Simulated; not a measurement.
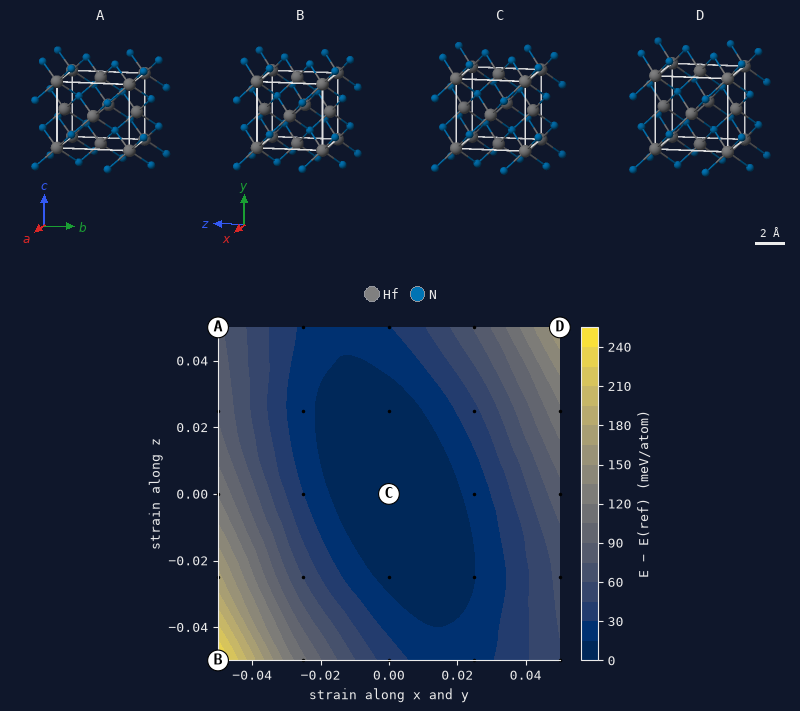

Energy scan for a crystal of HfN (F-43m), in which the cell is strained equally along x and y and separately along z, with the atoms kept at their fractional coordinates. x, y and z are the Cartesian axes of the input. The map is interpolated between the computed points (dots). The lettered frames are marked on it. Style: ball-and-stick. Shown: the conventional cell (4 times the calculation's cell), slightly off an axis. Lengths and directions refer to the drawn axes.

Level of theory: DFT PBE, scalar-relativistic, plane waves, PAW. (plane-wave cutoff 420 eV; k-point mesh 16 × 16 × 16; occupations gaussian; smearing width 0.15 eV; no spin polarisation). Energies (free energies at the smearing named) are counted from the cell as listed in its source, which wasn't relaxed.

**Describe the energy landscape.**

In pairs of (strain along x and y; strain along z): the lowest computed point lies at (0.000, 0.000) (0.0 meV/atom), the highest at (−0.050, −0.050) (243.6 meV/atom). The valley is tilted: raising the in-plane strain is made harder by raising the strain along z. Over the ranges scanned the energy rises more along the first axis, the in-plane strain. The pressure runs from −20.3 GPa at (0.050, 0.050) to 41.2 GPa at (−0.050, −0.050). The frames lie at A (−0.050, 0.050): 77.7 meV/atom, B (−0.050, −0.050): 243.6 meV/atom, C (0.000, 0.000): 0.0 meV/atom, D (0.050, 0.050): 162.3 meV/atom.

Timing: 25 of the runs behind this (PBE single point; inputs of 2 atoms) needed 9.6 to 43 s of wall time each (median 26 s), on one thread of Intel Xeon at 2.7 GHz. Launch command: `dft run input.yaml --threads 1 --pin off --max-ram 2560MiB --backend cpu --events-out ev --progress --plain --runs-dir out`. The hosts were shared, so the times are rough. The program was a development build.
